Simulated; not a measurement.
Start from this file.

```
Si W
1.0
     3.82489    0.00000    0.00000
    -1.91244    3.31245    0.00000
     0.00000    0.00000   29.28328
Si W
8 1
Direct
  0.66667 0.33333 0.29896
  0.33333 0.66667 0.32617
  0.33333 0.66667 0.40694
  0.66667 0.33333 0.43416
  0.66496 0.33504 0.51505
  0.33154 0.66846 0.54220
  0.32989 0.67011 0.62155
  0.66345 0.33655 0.66267
  0.33022 0.66978 0.70104
```

Q: Summarise the structure in words.

A: Chemical formula Si₈W. In the cell are 8 Si, 1 W, which makes 1 formula unit.

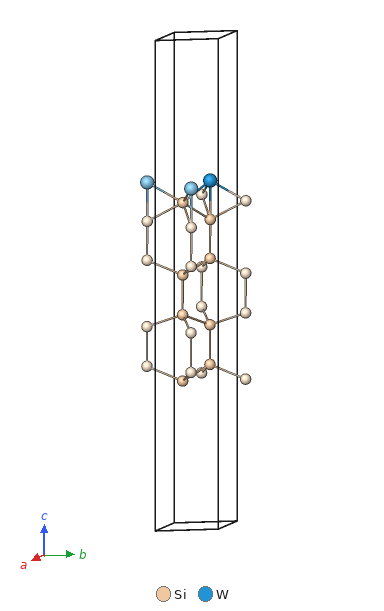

This ball-and-stick model is shown slightly off an axis. One simulation cell is framed, with atoms on its boundary repeated. Bonded atoms from the next cells complete the picture, in fainter colours. Colours: silicon light orange, tungsten blue.

It goes back to a structure based on an entry of the Materials Project, from which, or from its relaxed cell, a slab was cut and an adsorbate added. The atoms were relaxed in a fixed cell with the program, DFT PBEsol, scalar-relativistic, plane waves, PAW, but for four held in place.

The PBEsol relaxation behind this (9 atoms in its input) needed 3.9 min on 2 threads of Intel Xeon 6975P-C (Granite Rapids), with a peak memory of 1 GiB. Launch command: `dft run input.yaml --threads 2 --pin off --max-ram 5120MiB --backend cpu --events-out ev --progress --plain --runs-dir out`. The host was shared with other jobs. The program was a development build.
